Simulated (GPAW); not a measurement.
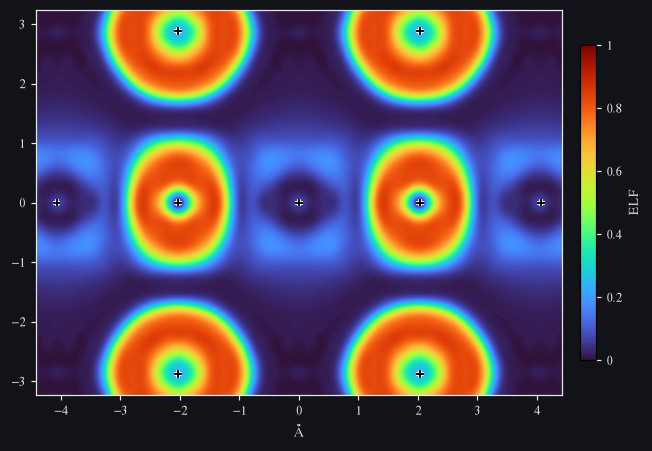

The electron localisation function on a plane through atoms (crosses mark nuclei in the plane).

The calculation used Kohn-Sham DFT of a periodic cell, PBE, GPAW PAW data sets (gpaw-data 1.2.1) (GPAW).

Candidates:
A. C, a = 3.57 Å, b = 3.57 Å, c = 3.57 Å, α = 90.00°, β = 90.00°, γ = 90.00°. Space group Fd-3m.
B. KCoF3, a = 4.07 Å, b = 4.07 Å, c = 4.07 Å, α = 90.00°, β = 90.00°, γ = 90.00°. Space group Pm-3m; spin-polarised.
C. Ir, a = 3.83 Å, b = 3.83 Å, c = 3.83 Å, α = 90.00°, β = 90.00°, γ = 90.00°. Space group Fm-3m; computed pressure about 10 GPa in this cell.

Q: Which system is this?

A: Candidate B: KCoF3 on the (101̄) plane of the conventional cell, which holds Co, K and F. Co–F (2.04 Å): the ELF peaks at about 0.85 in the valence shell of F, 0.6 Å from its nucleus, and is about 0.10 at the midpoint (no shared electron pair shows on this line). K–F (2.88 Å): the ELF is about 0 at the midpoint: a closed-shell, largely ionic contact.

Run times: 3 timed runs behind this (PBE single point) took 14 to 83 s of wall time each, on one thread of various AMD EPYC, Arm Neoverse and Intel Xeon processors. The hosts were shared with other jobs.
